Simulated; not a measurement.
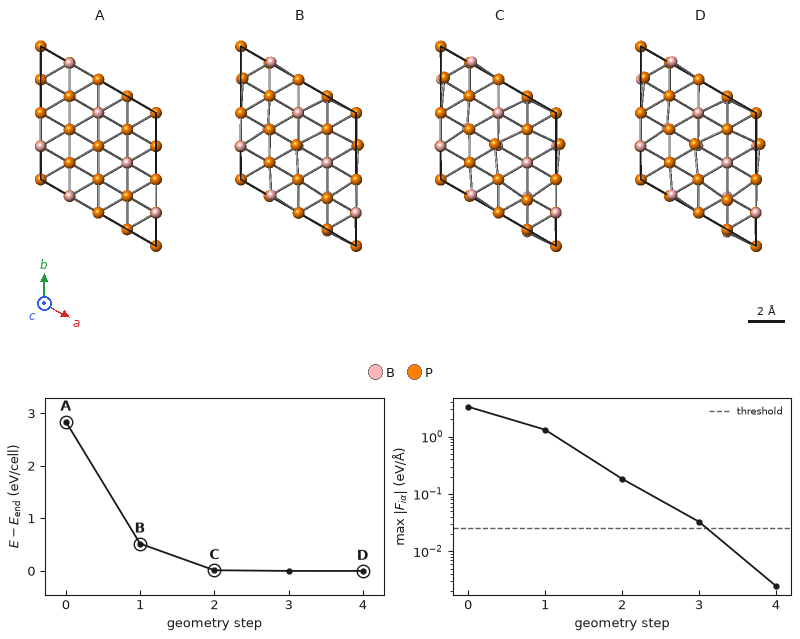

Frames of a relaxation of a defect cell of composition B₁₆P₁₇, marked on the history of the run. Style: ball-and-stick. Shown: the cell of the calculation (origin shifted), along the c axis.

Case: P interstitial, charge +0, atoms relaxed at the host's cell.

All numbers below come from DFT PBE, scalar-relativistic, plane waves, PAW.

Input
```yaml
crystal:
  lattice:
    - [-4.5481927936, 4.5481927936, -4.5481927936]
    - [4.5481927936, -4.5481927936, -4.5481927936]
    - [-4.5481927936, -4.5481927936, 4.5481927936]
  atoms:
    - { symbol: B, position: [0.0, 0.25, 0.75] }
    - { symbol: B, position: [0.75, 0.25, 1.0] }
    - { symbol: B, position: [0.5, 0.25, 0.25], spin: 0.091 }
    - { symbol: B, position: [0.25, 0.0, 0.75] }
    - { symbol: B, position: [0.25, 0.25, 0.5], spin: 0.091 }
    - { symbol: B, position: [1.0, 1.0, 1.0] }
    - { symbol: B, position: [0.75, 0.0, 0.25] }
    - { symbol: B, position: [0.5, 0.75, 0.75], spin: 0.091 }
    - { symbol: B, position: [0.5, 0.0, 0.5] }
    - { symbol: B, position: [0.25, 0.75, 1.0] }
    - { symbol: B, position: [0.0, 0.75, 0.25] }
    - { symbol: B, position: [0.75, 0.5, 0.75], spin: 0.091 }
    - { symbol: B, position: [0.75, 0.75, 0.5], spin: 0.091 }
    - { symbol: B, position: [0.5, 0.5, 1.0] }
    - { symbol: B, position: [0.25, 0.5, 0.25], spin: 0.091 }
    - { symbol: B, position: [0.0, 0.5, 0.5] }
    - { symbol: P, position: [0.0, 0.5, 0.75] }
    - { symbol: P, position: [0.75, 0.5, 0.0] }
    - { symbol: P, position: [0.5, 0.5, 0.25], spin: 0.091 }
    - { symbol: P, position: [0.25, 0.25, 0.75] }
    - { symbol: P, position: [0.25, 0.5, 0.5], spin: 0.091 }
    - { symbol: P, position: [0.0, 0.25, 0.0] }
    - { symbol: P, position: [0.75, 0.25, 0.25] }
    - { symbol: P, position: [0.5, 0.0, 0.75] }
    - { symbol: P, position: [0.5, 0.25, 0.5], spin: 0.091 }
    - { symbol: P, position: [0.25, 0.0, 0.0] }
    - { symbol: P, position: [0.0, 0.0, 0.25] }
    - { symbol: P, position: [0.75, 0.75, 0.75], spin: 0.091 }
    - { symbol: P, position: [0.75, 0.0, 0.5] }
    - { symbol: P, position: [0.5, 0.75, 0.0] }
    - { symbol: P, position: [0.25, 0.75, 0.25] }
    - { symbol: P, position: [0.0, 0.75, 0.5] }
    - { symbol: P, position: [0.5, 0.5, 0.5], spin: 0.091 }
  host:
    lattice:
      - [0.0, 2.2740963968, 2.2740963968]
      - [2.2740963968, 0.0, 2.2740963968]
      - [2.2740963968, 2.2740963968, 0.0]
    atoms:
      - { symbol: B, position: [0.0, 0.0, 0.0] }
      - { symbol: P, position: [0.25, 0.25, 0.25] }
basis:
  ecutwfc: 420
  xc_grid: 2
kpoints:
  mp_grid: { grid: [2, 2, 2], shift: [0.0, 0.0, 0.0] }
hamiltonian:
  xc: pbe
scf:
  occupations: { method: gaussian, width: 0.01 }
output:
  forces: true
  stress: false
  eigenvalues: true
  populations: true
  charged_corrections:
    defect_position: [0.5, 0.5, 0.5]
    epsilon: [[9.2563, 0.0, 0.0], [0.0, 9.2563, 0.0], [0.0, 0.0, 9.2563]]
magnetization:
  spin_polarized: true
relax:
  adjacent_minimum: "off"
  f_tol: 0.025
  max_steps: 45
```

Run as
```bash
dft run input.yaml --threads 4 --pin off --max-ram 8192MiB --backend cpu --events-out ev --progress --plain --runs-dir out
```

Question: What happens along the run?

Answer: After 4 geometry steps the energy has fallen by 2.843 eV per cell of the calculation. Largest force component: 3.3 eV/Å at the start, 0.0025 eV/Å at the end. The largest moves, 0.24 Å, are those of P19, P21, P25 and P28. P25 goes along −b. Largest moves by element: P 0.24 Å, B 0.17 Å. The cell stays as it was. Among the contacts that change: P19–P33 1.969 → 2.214 Å, B12–P25 1.969 → 2.077 Å, B14–P19 1.969 → 1.900 Å, B14–P18 1.969 → 1.932 Å. Bond angles that change, for instance: P19–B15–P21 109.5° → 121.0°, B5–P21–B8 109.5° → 103.2°, B5–P21–B16 109.5° → 115.2°. From step 0 to 1: P atoms move most (0.13 Å), energy −2.323 eV per cell of the calculation. From step 1 to 2: P atoms move most (0.10 Å), energy −0.506 eV per cell of the calculation. From step 2 to 4: energy −13.3 meV per cell of the calculation.

```json
{"step": "0", "E − E(0), meV/atom": "0.00", "largest force component, eV/Å": "3.3236"}
{"step": "1", "E − E(0), meV/atom": "-70.40", "largest force component, eV/Å": "1.3222"}
{"step": "2", "E − E(0), meV/atom": "-85.74", "largest force component, eV/Å": "0.1841"}
{"step": "3", "E − E(0), meV/atom": "-86.14", "largest force component, eV/Å": "0.0328"}
{"step": "4", "E − E(0), meV/atom": "-86.15", "largest force component, eV/Å": "0.0025"}
```

Limits of the set-up: the k-point mesh is coarse for a cell with partly filled bands; the periodic images lie only 7.9 Å apart, so the values are limited by the cell's size.

The PBE relaxation behind this (33 atoms in its input) took 28 s (wall time) on 4 threads of Arm Neoverse V1, with a peak memory of 1.1 GiB. The machine was shared, so the time is rough. The program was a development build.
